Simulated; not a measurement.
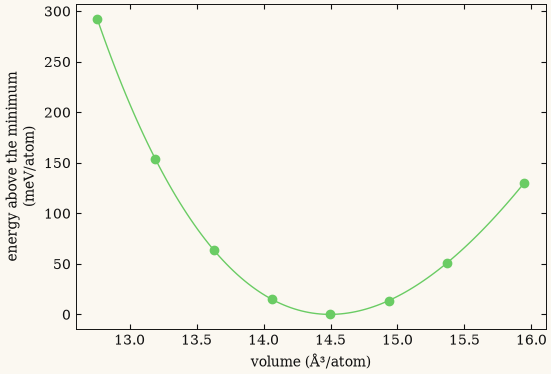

The figure shows the energy above the minimum against volume.

Method: third-order Birch-Murnaghan fit to density functional energies at scaled volumes of the given relaxed cell, shape and atoms relaxed at each volume (as far as symmetry leaves them free); energies count from the fitted minimum; plane waves with PAW datasets, Γ-centred k mesh. Level: PBE, no spin polarisation.

### For which of these solids was it computed?
A. AlN, F-43m (No. 216)
B. MgO, Fm-3m (No. 225)
C. Ir, Fm-3m (No. 225)

C, Ir: energy above the minimum from 0.0 meV/atom to 292.5 meV/atom, V0 14.49 Å³/atom, B0 348 GPa. The others give: AlN, energy above the minimum from 0.0 meV/atom to 113.7 meV/atom, V0 10.67 Å³/atom, B0 193 GPa; MgO, energy above the minimum from 0.0 meV/atom to 80.2 meV/atom, V0 9.622 Å³/atom, B0 149 GPa.

For Ir, limits of the calculation: far from the equilibrium volume.

Timing: 24 of the runs behind this needed 0.45 to 9.6 s of wall time each (median 1.4 s), on 1 to 4 threads of various AMD EPYC, Arm Neoverse and Intel Xeon processors. The hosts were shared, so the times are rough. The program was a development build.
